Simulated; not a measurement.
## NbN: a failed or faulty run and its cure

System: NbN (2 atoms in the cell).
Method of run 1: DFT, PBE, all-electron LAPW.

The structure derives from an entry of the Crystallography Open Database. Text and figures count atoms from 1; the logs count them from 0 in places.

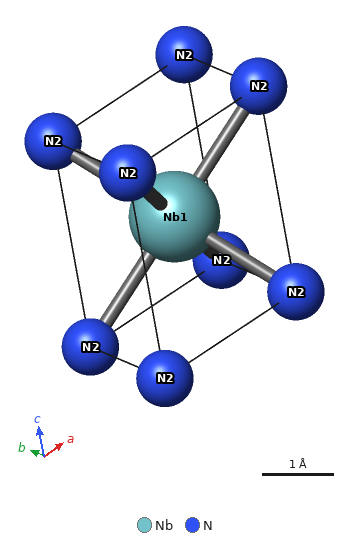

**Figure 1.** The structure as given in the input (ball-and-stick view of the reduced cell, seen slightly off an axis; atoms are numbered from 1 in the order of the input). An atom can appear more than once, as a periodic image. Near neighbours in the periodic cell (some may lie outside the picture): Nb has 6 N at 2.19 Å; N has 6 Nb at 2.19 Å.

Input, run 1:
```yaml
crystal:
  lattice:
    - [0.021945, 2.2054725, 2.2054725]
    - [2.2054725, 0.021945, 2.2054725]
    - [2.2054725, 2.2054725, 0.021945]
  atoms:
    - { symbol: Nb, position: [0.5, 0.5, 0.5] }
    - { symbol: "N", position: [0.0, 0.0, 0.0] }
kpoints:
  mp_grid: { grid: [13, 13, 13] }
scf:
  occupations: { method: fermi_dirac, width: 0.08 }
  conv_thr: 0.3
  max_iter: 80
hamiltonian:
  xc: pbe
  pseudopotentials: { kind: all_electron, lapw: { basis_error: 0.00025 } }
output:
  forces: true
  stress: true
  eigenvalues: true
```

Command:
```bash
dft run input.yaml --threads 1 --pin off --max-ram 2048MiB --backend cpu --events-out ev --progress --plain --runs-dir out
```

Hardware: 1 thread of Arm Neoverse V1, 24 GiB of memory available, shared host.

Output (run 1):
```
Error: YAML parse error: error: line 13 column 3: unknown field `conv_thr`, expected one of max_iter, algorithm, n_extra_bands, self_checks, convergence, lower_state_search, omitted_lower_state_checks, lower_solution_reach, mixing, occupations, eigensolver, initial_density, exx
  --> <input>:13:3
   |
11 | scf:
12 |   occupations: { method: fermi_dirac, width: 0.08 }
13 |   conv_thr: 0.3
   |   ^ unknown field `conv_thr`, expected one of max_iter, algorithm, n_extra_bands, self_checks, convergence, lower_state_search, omitted_lower_state_checks, lower_solution_reach, mixing, occupations, eigensolver, initial_density, exx
14 |   max_iter: 80
15 | hamiltonian:
   |
```

Question: Diagnose this run and give a change of the input that cures it.

Answer: The input was spoiled on purpose: a keyword of another program (`scf.conv_thr`). The program refused the input: “YAML parse error: error: line 13 column 3: unknown field `conv_thr`, expected one of max_iter, algorithm, n_extra_bands, self_checks, convergence, lower_state_search, omitted_lower_state_checks, lower_solution_reach, mixing, occupations, eigensolver, initial_density, exx --> <input>:13:3 | 11 | scf: 12 | occupations: …”

A run of the same system that converges differs from this input as follows (lines with − go, lines with + come):
```diff
-  conv_thr: 0.3
-  max_iter: 80
```

Output, shortened to warnings, some set-up lines, iterations and results (run 2):
```
Basis set: ecut = 364.86978768290766 eV, 331 PW (Γ), exchange–correlation at level 2
Symmetry: 12 space group operations
k-points: 231 of 2197
Initial density: superposition of atomic densities (chi_scale 0.1, normalization cell, long waves kept (reshape's long-wave potential 0.00 eV rms))
[...]
SCF iter   1: F=—  HF=-105441.183335 eV  |F-HF|=—  |Δ(HF+E_count)|=         —  Δρ=1.66e-1  dr2=7.14e0  ethr=1.88e-2  ⟨swp⟩=2.0  Hψ=64157  notcnv=0
SCF iter   2: F=—  HF=-105437.930501 eV  |F-HF|=—  |Δ(HF+E_count)|=    3.25e0  Δρ=2.75e-2  dr2=1.27e-1  ethr=3.34e-4  ⟨swp⟩=2.1  Hψ=30348  notcnv=0
SCF iter   3: F=—  HF=-105437.856342 eV  |F-HF|=—  |Δ(HF+E_count)|=   7.42e-2  Δρ=4.21e-2  dr2=5.24e-1  ethr=3.33e-4  ⟨swp⟩=2.4  Hψ=19314  notcnv=0
SCF iter   4: F=—  HF=-105437.788591 eV  |F-HF|=—  |Δ(HF+E_count)|=         —  Δρ=7.90e-3  dr2=4.80e-3  ethr=3.33e-4  ⟨swp⟩=2.0  Hψ=18360  notcnv=0
SCF iter   5: F=—  HF=-105437.783590 eV  |F-HF|=—  |Δ(HF+E_count)|=   5.00e-3  Δρ=3.25e-3  dr2=2.77e-3  ethr=1.26e-5  ⟨swp⟩=2.5  Hψ=17610  notcnv=0
SCF iter   6: F=—  HF=-105437.782430 eV  |F-HF|=—  |Δ(HF+E_count)|=   1.16e-3  Δρ=1.62e-3  dr2=7.93e-4  ethr=7.28e-6  ⟨swp⟩=2.0  Hψ=17445  notcnv=0
SCF iter   7: F=—  HF=-105437.782281 eV  |F-HF|=—  |Δ(HF+E_count)|=   1.50e-4  Δρ=2.94e-4  dr2=1.32e-5  ethr=2.09e-6  ⟨swp⟩=2.0  Hψ=17445  notcnv=0
SCF iter   8: F=—  HF=-105437.782280 eV  |F-HF|=—  |Δ(HF+E_count)|=   4.95e-7  Δρ=9.19e-5  dr2=2.09e-6  ethr=3.46e-8  ⟨swp⟩=2.0  Hψ=17445  notcnv=0
SCF iter   9: F=—  HF=-105437.782279 eV  |F-HF|=—  |Δ(HF+E_count)|=   5.48e-7  Δρ=5.02e-5  dr2=7.00e-7  ethr=5.51e-9  ⟨swp⟩=2.0  Hψ=17445  notcnv=0
SCF iter  10: F=-105437.782279 eV  HF=-105437.782279 eV  |F-HF|=4.87e-8  |Δ(HF+E_count)|=   2.33e-7  Δρ=1.29e-5  dr2=4.77e-8  ethr=1.84e-9  ⟨swp⟩=2.0  Hψ=17445  notcnv=0
SCF 1 converged in 10 iterations: F = -105437.782279 eV  dr2 = 4.77e-8
SCF converged after 10 iterations
Free energy (F): -105437.782279 eV
Harris-Foulkes:  -105437.782279 eV  (|F-HF|=4.87e-8)
Internal energy: -105437.764683 eV  (E = F + TS)
E sigma→0 (E₀):  -105437.773481 eV
Entropy (-TS):   -0.017596 eV (-8.798 meV/atom)
Fermi energy:    22.560030 eV
--- Per-component energies (eV) ---
  E_band       = -5161.688755
  E_kinetic    = 109031.240667
  E_xc         = -3429.132088
  E_electrostatic = -211039.873262  (all electrons and nuclei)
  E_smearing   = -0.017596  (= −TS)
  E_closure    = 0.000000  (closes the sum)
  E_atoms      = -105417.290638  (free atoms, spherical and without spin; not in F)
  Σ components = -105437.782279   (vs F -105437.782279, Δ=0.00e0)
  Basis errors (estimates in eV, not in F): energy 9.8e-5 per atom: plane waves 8.7e-5 (4.7e-5 summed), levels above the bands 1.6e-89, relativity 1.1e-8, radial functions 1.0e-5, core shells 4.1e-13; eigenvalues (radial functions only) 1.0e-5; not estimated: angular momenta, meshes, grids; target …
--- Forces (eV/Å), atoms counted from 1 ---
  atom   1  Nb     0.00000000     0.00000000     0.00000000
  atom   2  N      0.00000000    -0.00000000     0.00000000
  max |Σ_I F_I| component: 3.30e-30 eV/Å
--- Stress (GPa, compression-positive) ---
        7.100347      -0.873397      -0.873397
       -0.873397       7.100347      -0.873397
       -0.873397      -0.873397       7.100347
  P = ⅓ Tr σ = 7.1003 GPa (71.003 kbar)
```

The two runs side by side:

```tsv
quantity	run 1	run 2
outcome	refused	converged
free energy per atom (eV)	–	−52718.8911
pressure (GPa)	–	7.10
volume per atom (Å³)	–	10.57
largest force (eV/Å)	–	0.000
SCF iterations	–	10
irreducible k-points	–	231
plane waves at Γ	–	331
```

Notes on run 2: The cell is under a pressure of 7.1 GPa at this level, so it is not at its volume of zero pressure.
